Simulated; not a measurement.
**Single-point calculation of BaF$_{2}$**

The run: single-point calculation of BaF$_{2}$ (Fm-3m, 24 atoms in the cell). Method and program: DFT, PBE, plane waves, PAW, no spin polarisation.

The structure derives from a Materials Project entry.

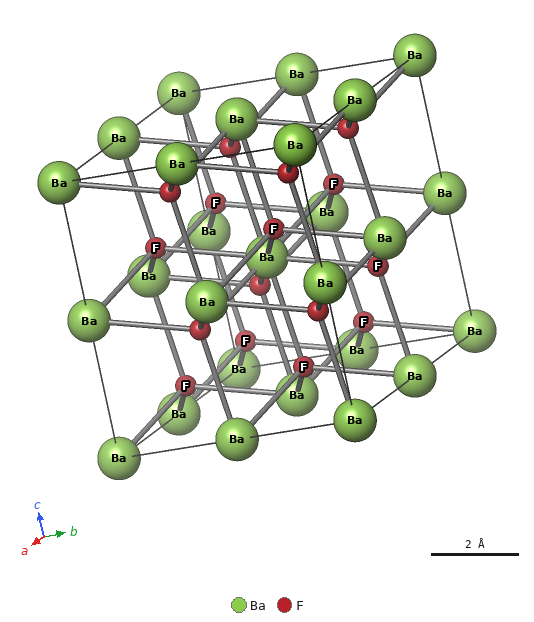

The input geometry (ball-and-stick view of the cell of the calculation, seen slightly off an axis). Near neighbours in the crystal (not all of them lie inside the picture): Ba has 8 F at 2.70 Å; F has 4 Ba at 2.70 Å.

Input file
```yaml
crystal:
  lattice:
    - [0.0, 6.2447829639, -6.2447829639]
    - [6.2447829639, 6.2447829639, 0.0]
    - [6.2447829639, 0.0, -6.2447829639]
  atoms:
    - { symbol: Ba, position: [0.5, 0.0, 0.0] }
    - { symbol: Ba, position: [0.5, 0.5, 0.0] }
    - { symbol: Ba, position: [1.0, 0.0, 0.0] }
    - { symbol: Ba, position: [1.0, 0.5, 0.0] }
    - { symbol: Ba, position: [0.5, 0.0, 0.5] }
    - { symbol: Ba, position: [0.5, 0.5, 0.5] }
    - { symbol: Ba, position: [1.0, 0.0, 0.5] }
    - { symbol: Ba, position: [1.0, 0.5, 0.5] }
    - { symbol: F, position: [0.375, 0.375, 0.375] }
    - { symbol: F, position: [0.375, 0.875, 0.375] }
    - { symbol: F, position: [0.875, 0.375, 0.375] }
    - { symbol: F, position: [0.875, 0.875, 0.375] }
    - { symbol: F, position: [0.375, 0.375, 0.875] }
    - { symbol: F, position: [0.375, 0.875, 0.875] }
    - { symbol: F, position: [0.875, 0.375, 0.875] }
    - { symbol: F, position: [0.875, 0.875, 0.875] }
    - { symbol: F, position: [0.125, 0.125, 0.125] }
    - { symbol: F, position: [0.125, 0.625, 0.125] }
    - { symbol: F, position: [0.625, 0.125, 0.125] }
    - { symbol: F, position: [0.625, 0.625, 0.125] }
    - { symbol: F, position: [0.125, 0.125, 0.625] }
    - { symbol: F, position: [0.125, 0.625, 0.625] }
    - { symbol: F, position: [0.625, 0.125, 0.625] }
    - { symbol: F, position: [0.625, 0.625, 0.625] }
basis:
  ecutwfc: 420
  xc_grid: 2
  ecutrho_ratio: 12
  precision: f64
kpoints:
  mp_grid: { grid: [2, 2, 2], shift: [0.5, 0.5, 0.5] }
hamiltonian:
  xc: pbe
scf:
  occupations: { method: gaussian, width: 0.02 }
  eigensolver: { kind: davidson }
output:
  forces: true
  eigenvalues: true
  stress: true
```

Run as:
```bash
dft run input.yaml --threads 8 --pin off --max-ram 14336MiB --backend cpu --events-out ev --progress --plain --runs-dir out
```

Log
```
Warning: crystal.symmetry: narrowed to the stabiliser of the k-point mesh — unitary ops 384 → 96; excluded 288 operations that carry a point of the 2×2×2 mesh (shift [0.5, 0.5, 0.5]) off the mesh (the run samples exactly the mesh kpoints.mp_grid names, as under crystal.symmetry.detect: false, and its converged state has the mesh's symmetry, not the crystal's; ε∞, the Born charges and the force constants of a linear response (`dielectric:` by the response, `phonons.method: dfpt`) are averaged over those of the crystal's operations that the state keeps within a tolerance, where `mesh_tensors`, `unaveraged_element` or `gamma_mean_max_change_ev_ang2` stands beside them; a row that `dielectric.field_direction` solves alone is averaged likewise, with nothing beside; a Γ-centred mesh of equal divisions is mapped onto itself by every operation and keeps the whole group, as does a half-shifted one under kpoints.further_shifts: images)
Engine: dft, aarch64-unknown-linux-gnu
Pseudopotentials: kind: paw
Pseudopotential: Ba, paw, valence charge 10, recommended cutoff 420 eV (normal), Ba.paw
Pseudopotential: F, paw, valence charge 7, recommended cutoff 420 eV (normal), F.paw
Functional definition: PBE
  parameter kappa = 0.804
  parameter beta = 0.06672455060314922
  exchange = pbe_x(kappa = kappa, mu = beta*pi^2/3)
  correlation = pbe_c(beta = beta)
Crystal: 24 atoms, lattice volume = 487.060 Å³
Basis set: ecut = 420 eV, 9505 PW (Γ), exchange–correlation on 216×216×216 points (8 copies of the dense FFT grid, shifted against one another)
Bands: 120, of which v1, the nominal top of the filled ones, is band 96 counted from 1 (95 counted from 0)
Symmetry: 96 space group operations
k-points: 2 of 8
Non-local potential: Ba, projectors of the file, l = 0: 3, l = 1: 2, l = 2: 2, l = 3: 2
Non-local potential: F, projectors of the file, l = 0: 2, l = 1: 2, l = 2: 1
PAW form: soft (Blöchl's): semilocal exchange-correlation on the pseudo side does not see the compensation charge
PAW one-centre angular grid: Ba, 194 points (default); XC on 64 Gauss nodes
PAW one-centre angular grid: F, 110 points (default); XC on 64 Gauss nodes
Initial density: superposition of atomic densities (neutral atoms: chi_scale 0, normalization atom), corrected by the library's trained network
Initial wavefunctions: pseudopotential atomic-orbital guess
Functional: x = pbe(κ = 0.804, μ = 0.2195149727645171), c = pbe(β = 0.06672455060314922)
SCF iter   1: F=—  HF=-60579.260732 eV  |F-HF|=—  |Δ(HF+E_count)|=         —  Δρ=5.17e-4  dr2=8.59e-4  ethr=1.77e-3  ⟨swp⟩=20.0  Hψ=1457  notcnv=0
preconditioner: auto → Resta (q_TF=auto, 2.336 Å⁻¹)  ε∞=3.0  [insulator: Δε(μ)=7.108 eV  Ē_g=16.305 eV  σ=0.020 eV  W_gap=1.00  n_scr=112 (ndim 8)  ℏωp=23.3 eV  f_vac=0.134  D(μ)=0.00/eV (n_scr^D=0)  ε∞_Penn≈3.0]
SCF iter   2: F=—  HF=-60579.272953 eV  |F-HF|=—  |Δ(HF+E_count)|=   1.22e-2  Δρ=3.17e-4  dr2=4.55e-4  ethr=4.47e-7  ⟨swp⟩=13.5  Hψ=1273  notcnv=0  defer=14
SCF iter   3: F=—  HF=-60579.273974 eV  |F-HF|=—  |Δ(HF+E_count)|=   1.02e-3  Δρ=1.46e-4  dr2=1.30e-4  ethr=2.37e-7  ⟨swp⟩=3.0  Hψ=551  notcnv=0
automatic band count: iteration 3 solves 107 bands in place of 120: the levels show a gap, and the empty bands left out lie too high to hold charge; the band table lists the bands solved (type scf.n_extra_bands for more)
SCF iter   4: F=—  HF=-60579.274154 eV  |F-HF|=—  |Δ(HF+E_count)|=   1.80e-4  Δρ=7.00e-5  dr2=1.37e-5  ethr=6.78e-8  ⟨swp⟩=3.0  Hψ=584  notcnv=0
SCF iter   5: F=—  HF=-60579.274183 eV  |F-HF|=—  |Δ(HF+E_count)|=   2.86e-5  Δρ=2.57e-5  dr2=4.31e-6  ethr=7.11e-9  ⟨swp⟩=3.0  Hψ=527  notcnv=0
iter 6 solved again at ethr=1.41e-10 eV; its pass at ethr=2.25e-9 eV (dr2=2.71e-7 eV) is discarded
SCF iter   6: F=—  HF=-60579.274186 eV  |F-HF|=—  |Δ(HF+E_count)|=   2.57e-6  Δρ=7.26e-6  dr2=2.64e-7  ethr=1.41e-10  ⟨swp⟩=4.5  Hψ=1088  notcnv=0
SCF iter   7: F=-60579.274186 eV  HF=-60579.274186 eV  |F-HF|=2.76e-8  |Δ(HF+E_count)|=   9.66e-8  Δρ=2.63e-6  dr2=4.74e-8  ethr=1.38e-10  ⟨swp⟩=3.0  Hψ=466  notcnv=0
SCF 1 converged in 7 iterations: F = -60579.274186 eV  dr2 = 4.74e-8
  Residual-converged pass: ⟨swp⟩=3.0  Hψ=598  notcnv=0  max |occ|·‖R‖ = 6.2e-6 eV (tolerance 6.7e-6 eV)  dr2=3.94e-8  dr2_onsite=2.95e-9  max |Δocc| = 0.0e0
  greatest PAW one-centre occupation: 0.955 electrons in one spin orbital (limit 2), on the Ba atom at site 7 (counted from 0), in its partial waves of l = 0
SCF converged after 7 iterations
Free energy (F): -60579.274186 eV
Harris-Foulkes:  -60579.274186 eV  (|F-HF|=2.76e-8)
Internal energy: -60579.274186 eV  (E = F + TS)
E sigma→0 (E₀):  -60579.274186 eV
Fermi energy:    6.454975 eV
--- Per-component energies (eV) ---
  E_band       = -852.079871
  E_kinetic    = 4664.896410
  E_local      = -12521.215208  (includes V_loc(G=0)·N_el)
  E_nonlocal   = 1627.376873
  E_hartree    = 4730.194467
  E_xc         = -2639.322598
  E_vxc        = -2743.554618  (∫ρ·V_xc dr)
  E_paw        = -45012.043701  (= ΣΔE_a)
  E_vpaw       = -1339.968100  (= ΣTr[D̂ρ^β])
  E_aug_tail   = -0.000167  (compensation charges beyond the density's cutoff)
  E_ewald      = -11429.160261
  E_smearing   = -0.000000  (= −TS)
  E_closure    = -0.000000  (closes the sum)
  Σ components = -60579.274186   (vs F -60579.274186, Δ=0.00e0)
--- Forces (eV/Å), atoms counted from 1 ---
  atom   1  Ba     0.00000000    -0.00000000    -0.00000000
  atom   2  Ba     0.00000000     0.00000000    -0.00000000
  atom   3  Ba    -0.00000000     0.00000000     0.00000000
  atom   4  Ba    -0.00000000     0.00000000     0.00000000
  atom   5  Ba     0.00000000    -0.00000000    -0.00000000
  atom   6  Ba     0.00000000    -0.00000000    -0.00000000
  atom   7  Ba    -0.00000000     0.00000000    -0.00000000
  atom   8  Ba     0.00000000     0.00000000     0.00000000
  atom   9  F      0.00003708     0.00003708    -0.00003708
  atom  10  F      0.00003708     0.00003708    -0.00003708
  atom  11  F      0.00003708     0.00003708    -0.00003708
  atom  12  F      0.00003708     0.00003708    -0.00003708
  atom  13  F      0.00003708     0.00003708    -0.00003708
  atom  14  F      0.00003708     0.00003708    -0.00003708
  atom  15  F      0.00003708     0.00003708    -0.00003708
  atom  16  F      0.00003708     0.00003708    -0.00003708
  atom  17  F     -0.00003708    -0.00003708     0.00003708
  atom  18  F     -0.00003708    -0.00003708     0.00003708
  atom  19  F     -0.00003708    -0.00003708     0.00003708
  atom  20  F     -0.00003708    -0.00003708     0.00003708
  atom  21  F     -0.00003708    -0.00003708     0.00003708
  atom  22  F     -0.00003708    -0.00003708     0.00003708
  atom  23  F     -0.00003708    -0.00003708     0.00003708
  atom  24  F     -0.00003708    -0.00003708     0.00003708
  max |Σ_I F_I| component: 5.49e-19 eV/Å
--- Stress (GPa, compression-positive) ---
        0.042205      -0.000745       0.000745
       -0.000745       0.042205       0.000745
        0.000745       0.000745       0.042205
  P = ⅓ Tr σ = 0.0422 GPa (0.422 kbar)
--- Band table (eV) ---
  k-point 0: bands = ["-20.0792", "-19.9438", "-19.9046", "-19.9046", "-19.9046", "-19.8572", "-19.8572", "-19.8572", "-16.2309", "-16.2309", "-16.2309", "-16.1798", "-16.1798", "-16.1798", "-16.1470", "-16.0852", "-16.0852", "-16.0852", "-16.0592", "-16.0592", "-16.0592", "-16.0255", "-15.9786", "-15.9594", "-5.3057", "-5.3057", "-5.3057", "-5.3036", "-5.3036", "-5.3036", "-5.1577", "-5.1577", "-5.1577", "-5.1511", "-5.1511", "-5.1511", "-5.1077", "-5.0973", "-5.0973", "-5.0780", "-5.0780", "-5.0780", "-4.9978", "-4.9935", "-4.9935", "-4.8726", "-4.8726", "-4.8726", "1.5841", "1.5841", "1.5920", "1.5920", "1.5920", "1.6739", "1.8626", "1.8626", "1.9891", "1.9891", "1.9891", "1.9924", "1.9924", "1.9924", "2.1704", "2.1704", "2.1704", "2.3565", "2.4220", "2.4220", "2.4220", "2.4280", "2.4383", "2.4383", "2.4383", "2.5805", "2.5805", "2.5805", "2.7068", "2.7068", "2.7068", "2.7076", "2.7076", "2.7076", "2.7472", "2.7576", "2.7576", "2.7576", "2.7579", "2.7579", "2.7579", "2.7628", "2.7628", "2.8009", "2.8009", "2.8009", "2.8293", "2.8293", "10.0123", "10.3258", "10.3258", "10.3258", "11.3337", "11.3337", "11.3337", "11.5398", "12.0886", "12.0891", "12.0891"]
  k-point 1: bands = ["-20.0172", "-19.9716", "-19.9254", "-19.9053", "-19.9053", "-19.8769", "-19.8570", "-19.8570", "-16.1909", "-16.1909", "-16.1687", "-16.1534", "-16.1534", "-16.1495", "-16.1272", "-16.1272", "-16.1169", "-16.0925", "-16.0843", "-16.0843", "-16.0531", "-16.0399", "-16.0326", "-16.0063", "-5.3143", "-5.3143", "-5.2177", "-5.2166", "-5.2130", "-5.2130", "-5.2023", "-5.1897", "-5.1765", "-5.1765", "-5.1478", "-5.1478", "-5.1115", "-5.0898", "-5.0883", "-5.0744", "-5.0599", "-5.0568", "-5.0292", "-5.0292", "-4.9975", "-4.9975", "-4.9626", "-4.9121", "1.7558", "1.7652", "1.7731", "1.7731", "1.8381", "1.8691", "1.8973", "1.9414", "1.9739", "2.0155", "2.0155", "2.0742", "2.0785", "2.0785", "2.0935", "2.1033", "2.1033", "2.2016", "2.2028", "2.2223", "2.3141", "2.3141", "2.3507", "2.3889", "2.3962", "2.4054", "2.4054", "2.5107", "2.5107", "2.6293", "2.6355", "2.6355", "2.6377", "2.6911", "2.6971", "2.6971", "2.7123", "2.7123", "2.7818", "2.7818", "2.8458", "2.8532", "2.8533", "2.8658", "2.8729", "2.8910", "2.8910", "2.8976", "10.5239", "10.5239", "10.7013", "10.7099", "10.8295", "10.9262", "10.9262", "11.1268", "11.8764", "11.9769", "12.2112"]
```

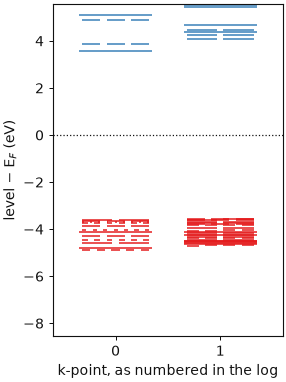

Kohn–Sham levels near the Fermi level (dotted) at the few k-points that the log prints; levels within 0.02 eV of each other stand side by side. Among these points the highest filled and lowest empty levels are 7.11 eV apart, which is the gap on the mesh.

Key numbers

| quantity | value |
| --- | --- |
| outcome | converged |
| space group (tolerance 0.01 Å) | Fm-3m (225) |
| electrons treated | 192 |
| free energy | −60579.2742 eV |
| Fermi energy | 6.455 eV |
| gap on the k-point mesh | 7.11 eV |
| pressure | 0.04 GPa |
| largest force (length of the vector) | under 0.001 eV/Å |
| hardware | 8 threads of Arm Neoverse V1, 24 GiB of memory available, shared host |
| wall time | 4 s (CPU time 27 s) |
| peak memory | 2 GiB |

Remarks

Settings chosen away from the usual ones: basis.ecutrho_ratio set to 12; kpoints.mp_grid.shift set to [0.5, 0.5, 0.5] (from [0.0, 0.0, 0.0]); scf.eigensolver.kind set to davidson; basis.precision set to f64. Warnings of the run: the k-point mesh lowers the symmetry that the run can use.
